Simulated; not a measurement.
Consider TiNi.

Input file:

```
crystal:
  lattice:
    - [3.0154340951, 0.0, 0.0]
    - [0.0, 3.0154340951, 0.0]
    - [0.0, 0.0, 2.9441331904]
  atoms:
    - { symbol: Ti, position: [0.5, 0.5, 0.5] }
    - { symbol: Ni, position: [0.0, 0.0, 0.0] }
basis:
  ecutwfc: 420
kpoints:
  mp_grid: { grid: [18, 18, 18] }
hamiltonian:
  xc: pbesol
scf:
  occupations: { method: gaussian, width: 0.1 }
output:
  forces: true
  stress: true
  eigenvalues: true
  write_density: true
  write_potential: true
  elf: true
  volumetric_format: npy
relax:
  adjacent_minimum: "off"
  f_tol: 0.008
  max_steps: 40
  cell: { stress_tol: 0.015, fix: [a, b, gamma] }
```

Launched as:

```sh
dft run input.yaml --threads 1 --pin off --max-ram 2560MiB --backend cpu --events-out ev --progress --plain --runs-dir out
```

Below, planes, directions and counts refer to the conventional cell (a = 3.02 Å, b = 3.02 Å, c = 2.90 Å, α = 90.00°, β = 90.00°, γ = 90.00°).

The fields are those of the run's last geometry, not of the input's.

Space group P4/mmm; changed on purpose from its base cell (biaxial strain in the a-b plane, c and atoms relaxed: +1.5 %); computed without spin polarisation.

Theory: DFT PBEsol, scalar-relativistic, plane waves, PAW.

What will maps of the valence pseudo-density and electron localisation function show?

Answer. Ti–Ni (2.58 Å): the density is about 0.29 e/Å³ at the midpoint; the ELF is about 0.25 at the midpoint; no shared electron pair shows on this line.
Ti–Ti (2.90 Å): the density is about 0.19 e/Å³ at the midpoint; the ELF is about 0.20 at the midpoint: no shared electron pair shows on this line.
Ni–Ni (2.90 Å): ρ at the midpoint is about 0.24 e/Å³; the ELF is about 0.40 at the midpoint.

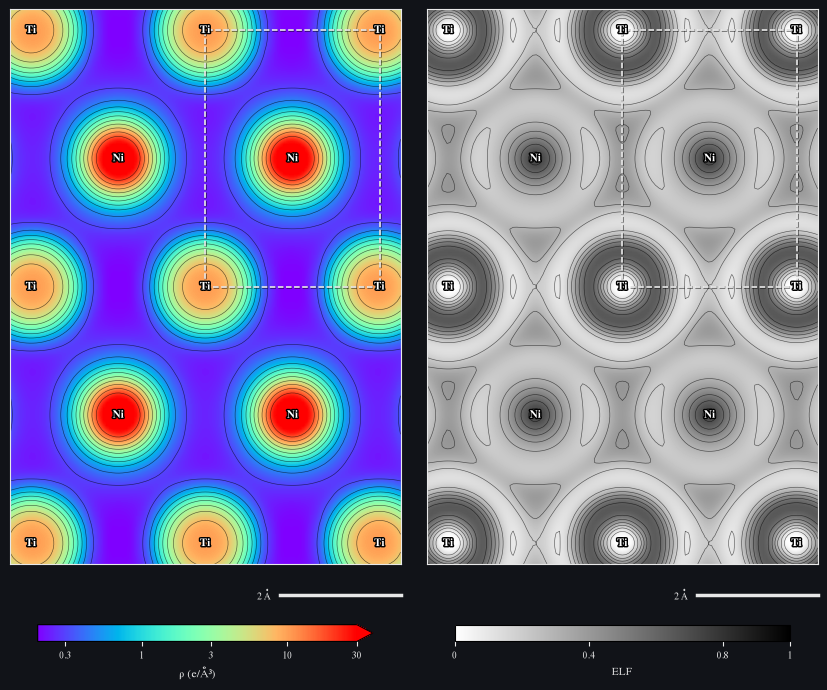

Computed valence pseudo-density and electron localisation function on the (110) plane of the conventional cell, in this order. 

Core electrons are frozen (PAW), and the valence fields are smoothed inside the atomic spheres.

Time and hardware: the PBEsol cell relaxation behind this (2 atoms in its input) took 67 s on one thread of Arm Neoverse V2, with a peak memory of 0.55 GiB. The host was shared with other jobs. The program was a development build.
